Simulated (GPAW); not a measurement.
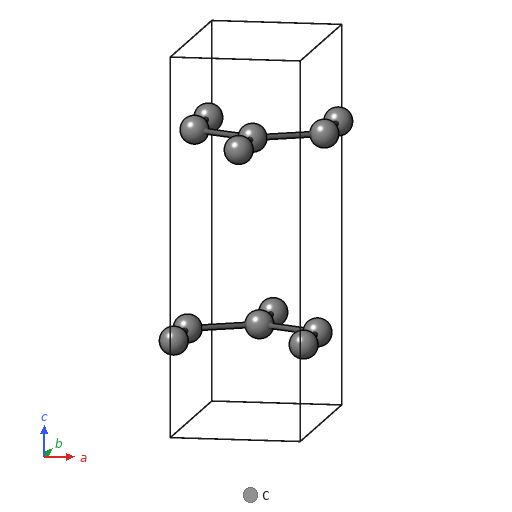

System: C, space group Cmme (No. 67). The picture shows the conventional cell.

Input file:
```
from ase import Atoms
from ase.eos import EquationOfState
from ase.io import Trajectory
from ase.units import GPa
from gpaw import GPAW, PW

atoms = Atoms(['C', 'C', 'C', 'C'],
              cell=[[1.22804797, -2.12706182, 0.0],
                    [1.22804797, 2.12706182, 0.0],
                    [0.0, 0.0, 7.17326776]],
              scaled_positions=[[0.91662054, 0.08337946, 0.7531376],
                                [0.41662054, 0.58337946, 0.2468624],
                                [0.08337946, 0.91662054, 0.2468624],
                                [0.58337946, 0.41662054, 0.7531376]],
              pbc=True)

traj = Trajectory('eos.traj', 'w')
volumes, energies = [], []
for x in [0.94, 0.96, 0.98, 1.0, 1.02, 1.04, 1.06]:
    a = atoms.copy()
    a.set_cell(atoms.cell * x**(1 / 3), scale_atoms=True)
    calc = GPAW(mode=PW(800),
                xc='LDA',
                kpts={'size': (10, 10, 3), 'gamma': True},
                occupations={'name': 'fermi-dirac', 'width': 0.05},
                nbands=18,
                convergence={'density': 1e-05, 'energy': 1e-05},
                maxiter=150,
                txt=f'eos-{x:.2f}.txt')
    a.calc = calc
    energies.append(a.get_potential_energy(force_consistent=True))
    volumes.append(a.get_volume())
    p = -a.get_stress()[:3].mean() / GPa
    calc.write(f'eos-{x:.2f}.gpw')
    traj.write(a)
    print(f'{x:.2f} {volumes[-1]:10.4f} A^3 {energies[-1]:14.6f} eV {p:9.3f} GPa', flush=True)

v0, e0, B = EquationOfState(volumes, energies, eos='birchmurnaghan').fit()
print(f'V0 = {v0:.4f} A^3, E0 = {e0:.6f} eV, B0 = {B / GPa:.2f} GPa')
```

Run as:
```bash
OMP_NUM_THREADS=1 python run.py
```

Method: PAW DFT in plane waves, on a grid or in atomic orbitals, no spin polarisation; energies at scaled volumes of the given cell, shape and fractions fixed, counted from the fit's minimum, third-order Birch-Murnaghan fit (GPAW 26.7.0). Level: LDA.

| setting | value |
| --- | --- |
| k mesh | 10×10×3 |
| occupations | Fermi–Dirac |
| smearing width | 0.05 eV |
| potentials | GPAW PAW data sets (gpaw data 1.2.1) |
| wave cutoff | 800 eV |
| program settings | basis pw |

What does the calculation give for the energy against volume? The volume takes the values 8.8066, 8.9940, 9.1814, 9.3688, 9.5561, 9.7435, 9.9309 Å³/atom.

A third-order Birch–Murnaghan fit gives V0 = 9.24 Å³/atom, B0 = 273 GPa and B′ = 3.6. The energy is 18.85 meV/atom at volume 8.8066 Å³/atom and 39.07 meV/atom at 9.9309 Å³/atom; the lowest computed point is at volume 9.1814 Å³/atom (0.35 meV/atom), in a single well.

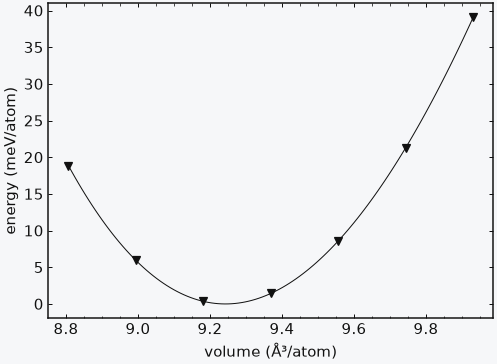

Limits of the calculation: the atomic fractions, and in a volume scan the shape, are frozen while scaling, which makes layered, chain and framework solids too stiff.

The LDA equation of state behind this (4 atoms in its input) needed 3.7 min of wall time on one thread of Intel Xeon Platinum 8375C (Ice Lake). The host was shared with other jobs, which can slow a run.
